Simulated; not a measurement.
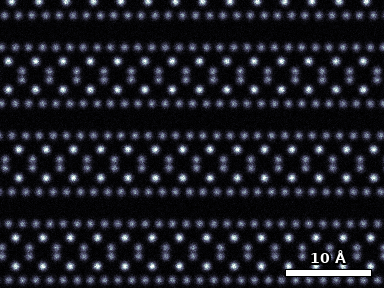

Dark-field STEM-like image of HfTe3 (P2_1/m, No. 11) along [110]. Simulation: incoherent imaging, intensity Z^1.7 per atom, probe width 0.71 Å, thin sample. Shot noise was added.

One planar defect was built into the perfect crystal by geometry alone, without relaxation. Host structure: coordinates from a relaxation with DFT PBE, scalar-relativistic, plane waves, PAW.

### Where does the periodic pattern break, and how?

A planar fault (a stacking fault or antiphase boundary) runs horizontally about 14 Å below the top edge. The part above it is shifted along the boundary by 1/2 of the 3.27 Å repeat of the rows (1.6 Å to the right, the same as to the left); both parts keep the same orientation.

Time and hardware: the PBE cell relaxation behind this (8 atoms in its input) took 69 s of wall time on 4 threads (processor not recorded). The program was a development build.
